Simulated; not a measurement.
System: CaCo₂As₂, space group I4/mmm (No. 139).

Starting cell:
```xyz
5
Lattice="-2.0044 2.0044 5.0470 2.0044 -2.0044 5.0470 2.0044 2.0044 -5.0470" Properties=species:S:1:pos:R:3 pbc="T T T"
As    0.0000    0.0000    6.4250
As    0.0000    0.0000    3.6690
Co    2.0044    0.0000    2.5235
Co    0.0000    2.0044    2.5235
Ca    0.0000    0.0000    0.0000
```

Calculation: plane-wave DFT, collinear spins; energies at scaled volumes of the given cell, shape and fractions fixed, counted from the fit's minimum, third-order Birch-Murnaghan fit. Level: PBEsol, collinear spin.

- k mesh: 9×9×9
- occupations: Fermi–Dirac
- smearing width: 0.05 eV
- potentials: built-in PAW
- wave cutoff: 420 eV
- density cutoff: 1680 eV

What does the calculation give for the energy and pressure against volume? The volume takes the values 15.25, 15.57, 15.90, 16.22, 16.55, 16.87, 17.19 Å³/atom.

A third-order Birch–Murnaghan fit gives V0 = 15.85 Å³/atom, B0 = 122 GPa and B′ = 4.7. The energy is 9.44 meV/atom at volume 15.25 Å³/atom and 37.22 meV/atom at 17.19 Å³/atom; the lowest computed point is at volume 15.90 Å³/atom (0.05 meV/atom), in a single well. The pressure falls from 5.20 GPa at volume 15.25 Å³/atom to −8.22 GPa at 17.19 Å³/atom, and changes sign near 15.85 Å³/atom.

| volume (Å³/atom) | energy (meV/atom) | pressure (GPa) |
| --- | --- | --- |
| 15.25 | 9.44 | 5.20 |
| 15.57 | 1.94 | 2.27 |
| 15.90 | 0.05 | −0.35 |
| 16.22 | 3.15 | −2.67 |
| 16.55 | 10.69 | −4.74 |
| 16.87 | 22.20 | −6.58 |
| 17.19 | 37.22 | −8.22 |

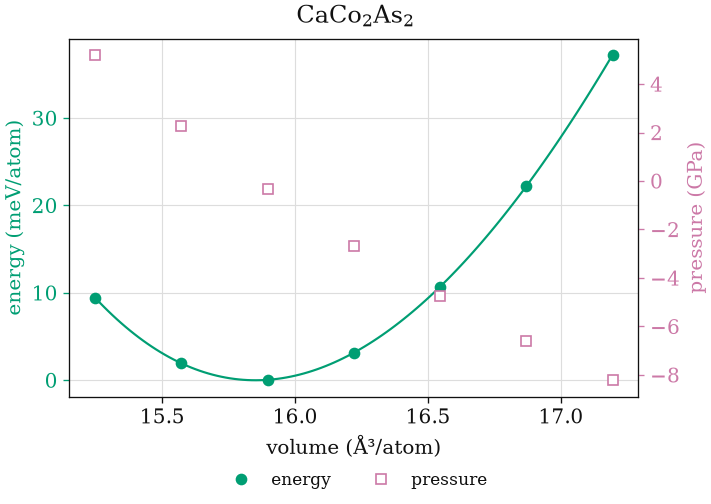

Note: the atomic fractions, and in a volume scan the shape, are frozen while scaling, which makes layered, chain and framework solids too stiff.

Timing: a run of the PBEsol equation of state behind this (5 atoms in its input) needed 3.7 min of wall time on 2 threads of Arm Neoverse V2. The host was shared, so the time is rough. The program was a development build.
